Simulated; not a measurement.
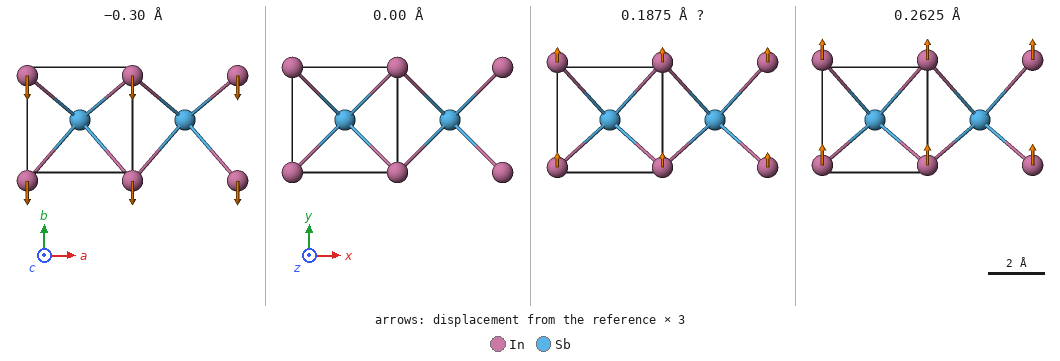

A crystal of InSb (Pm-3m): the whole In sublattice is shifted rigidly, along Cartesian [0 1 0], all else fixed. The picture is a ball-and-stick view of the cell of the calculation, repeated 2 × 1 × 1 with one cell outlined, seen along the c axis. Orange arrows: displacements from the reference.

These are results of DFT PBEsol, scalar-relativistic, plane waves, PAW, not measurements. (plane-wave cutoff 420 eV; k-point mesh 12 × 12 × 12; occupations gaussian; smearing width 0.15 eV; no spin polarisation). Energies (free energies at the smearing named) are counted from the cell as listed in its source, which wasn't relaxed.

| displacement (Å) | energy change (meV/cell) |
| --- | --- |
| −0.3000 | 47.2 |
| −0.1500 | 11.4 |
| 0.0000 | 0.0 |
| 0.0750 | 2.8 |
| 0.1875 | ? |
| 0.2250 | 26.2 |
| 0.2625 | 35.9 |

**Estimate the missing energy from the other rows, and compare with the calculation.**

A straight line between the two neighbours gives 20.3 meV/cell. A cubic through the four nearest rows (0.0000, 0.0750, 0.2250, 0.2625) gives, with Lagrange weights, (−0.0714)(0.0) + (0.2500)(2.8) + (1.2500)(26.2) + (−0.4286)(35.9) = 18.1 meV/cell. The calculation gives 18.0 meV/cell, so the cubic is 0.1 meV/cell too high and the straight line 2.3 meV/cell too high, as the curve bends upwards here.

The whole profile:

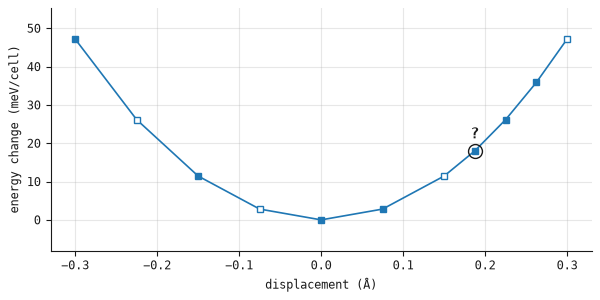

Timing: 7 of the runs behind this (PBEsol single point; inputs of 2 atoms) took 2.5 to 7.6 s of wall time each (median 7.4 s), on one thread (processor not recorded). The program was a development build.
